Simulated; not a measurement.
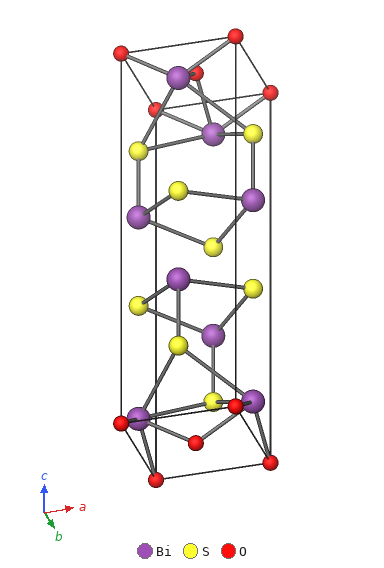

Drawn in the ball-and-stick manner and seen from a general direction. The edges of the conventional unit cell are marked.

Sticks mark Bi–O up to 2.78 Å, Bi–S up to 3.29 Å (cut-off distances).

> What composition does the cell have?

Bi$_{2}$S$_{2}$O. The cell holds 4 Bi, 4 S, 2 O, counting shared atoms by their share.

> Give the crystal system and centring.

Primitive tetragonal.

> Space group?

P4/nmm (No. 129), with Bi on 2c, Bi on 2c, S on 2c, S on 2c and O on 2a.

> How far does the bonding extend?

The contacts within bonding distance build Bi2S2O layers parallel to (001).

The structure was taken from a structure listed in the Materials Project. Earlier steps of the study, as a rule a relaxation of our own, may have changed the cell and positions, so they can lie some per cent off the listed ones. An electronic-structure calculation with the program was run on it.

Timing: a run of the PBEsol single point behind this (10 atoms in its input) took 12 s on 2 threads of Arm Neoverse V2, with a peak memory of 0.64 GiB. The host was shared with other jobs. The program was a development build.
